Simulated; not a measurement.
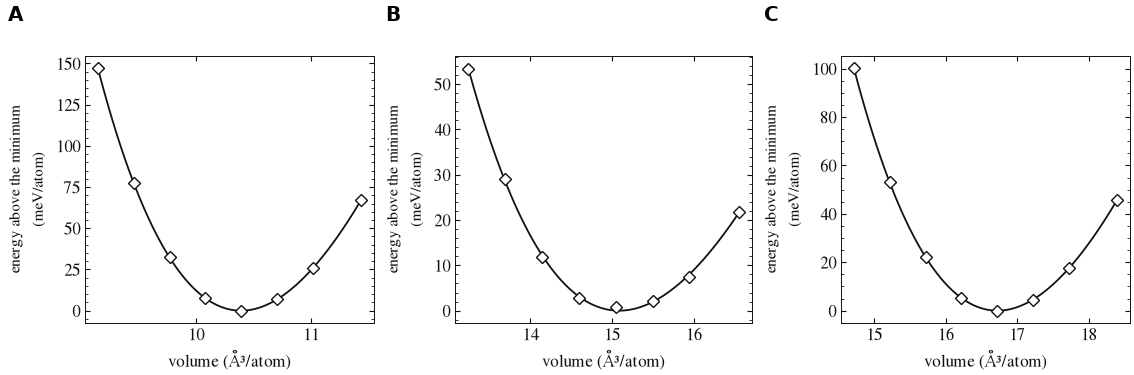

Each panel shows the energy above the minimum against volume for one of these solids: Co, P6_3/mmc (No. 194); MnGa₄, Im-3m (No. 229); MnS, Fm-3m (No. 225).

Calculation: third-order Birch-Murnaghan fit to density functional energies at scaled volumes of the given relaxed cell, shape and atoms relaxed at each volume (as far as symmetry leaves them free); energies count from the fitted minimum; plane waves with PAW datasets, Γ-centred k mesh. Level: PBEsol, collinear spin. The state reached is ferromagnetic.

> Match the panels to the solids.

A is Co (energy above the minimum from 0.0 meV/atom to 147.2 meV/atom, V0 10.39 Å³/atom, B0 247 GPa); B is MnS (energy above the minimum from 0.7 meV/atom to 53.4 meV/atom, V0 15.09 Å³/atom, B0 58.5 GPa); C is MnGa₄ (energy above the minimum from 0.0 meV/atom to 100.2 meV/atom, V0 16.73 Å³/atom, B0 105 GPa).

For MnS, limits of the calculation: another magnetic order may lie lower.

Run times: 24 of the runs behind this (inputs of 2 to 5 atoms) needed 5.4 s to 5.3 min of wall time each (median 45 s), on 1 to 2 threads of various AMD EPYC, Arm Neoverse and Intel Xeon processors. The hosts were shared with other jobs. The program was a development build.
